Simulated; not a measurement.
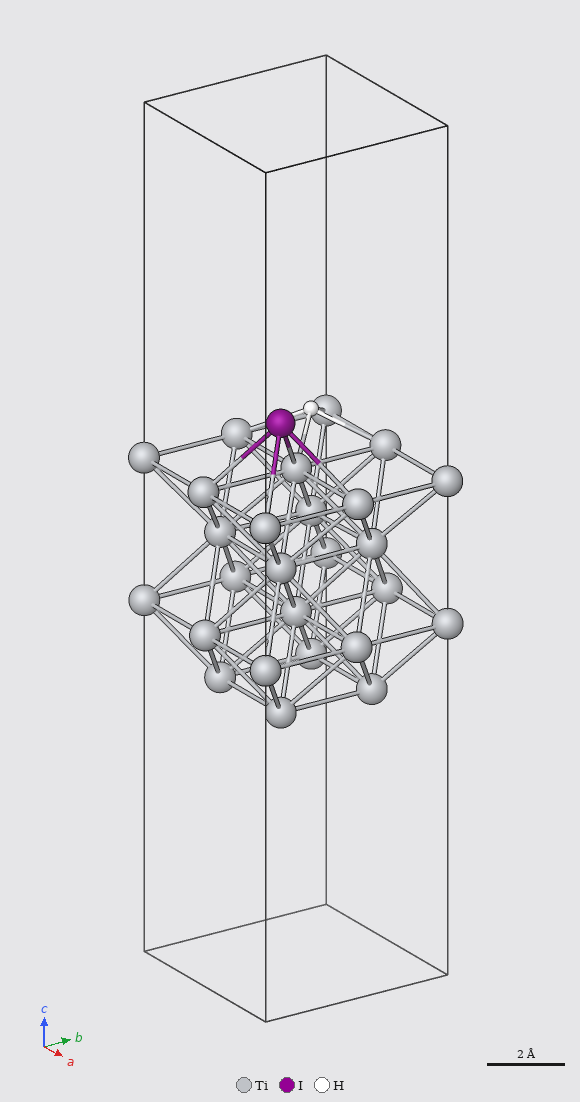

A ball-and-stick rendering, viewed from a general direction. The wireframe shows the simulation cell. Cell: a = 5.710 Å, b = 5.710 Å, c = 24.057 Å, α = 90.00°, β = 90.00°, γ = 90.00°.

Explain the picture.

- This is Ti$_{16}$HI.
- The cell comprises 1 formula unit: 16 Ti, 1 H, 1 I.

The initial geometry was a structure based on an entry of the Crystallography Open Database, from which, or from its relaxed cell, a slab was cut and an adsorbate added. The atoms were relaxed in a fixed cell with DFT PBE+D3(BJ), scalar-relativistic, plane waves, PAW, but for eight held in place.

Run time: the PBE+D3(BJ) relaxation behind this (18 atoms in its input) took 6.6 min of wall time on 4 threads of Intel Xeon 6975P-C (Granite Rapids), with a peak memory of 2.5 GiB. The host was shared, and the program was a development build.
